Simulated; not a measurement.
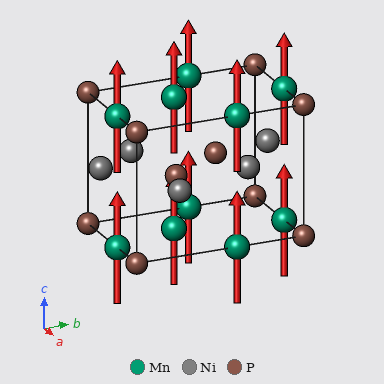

We look at a spheres-only model of the crystal slightly off an axis. The lines enclose the simulation cell; boundary atoms appear with their images. Arrows are the site magnetic moments above 0.25 μB (those induced on non-metal atoms are left out); longer means larger, and red and blue are up and down (without spin-orbit coupling the axis itself is arbitrary).

This is the state reached for MnNiP. Electronic-structure method: DFT PBE, scalar-relativistic, plane waves, PAW. Parameters: a basis cut at 420 eV, a 6×6×12 k-point grid, Gaussian smearing of 0.1 eV, collinear spins.

How are the moments ordered?

Answer. Ferromagnetic (within this cell). Site moments: 3 Mn +2.3 μB. The net spin moment of the whole cell is 7.0 μB.

Provenance: a structure listed in the Materials Project. This is the structure after a relaxation with the program, DFT PBE, scalar-relativistic, plane waves, PAW.

Cost: the PBE cell relaxation behind this (9 atoms in its input) took 7.3 min of wall time on one thread of Arm Neoverse V2, with a peak memory of 0.78 GiB. The host was shared, and the program was a development build.
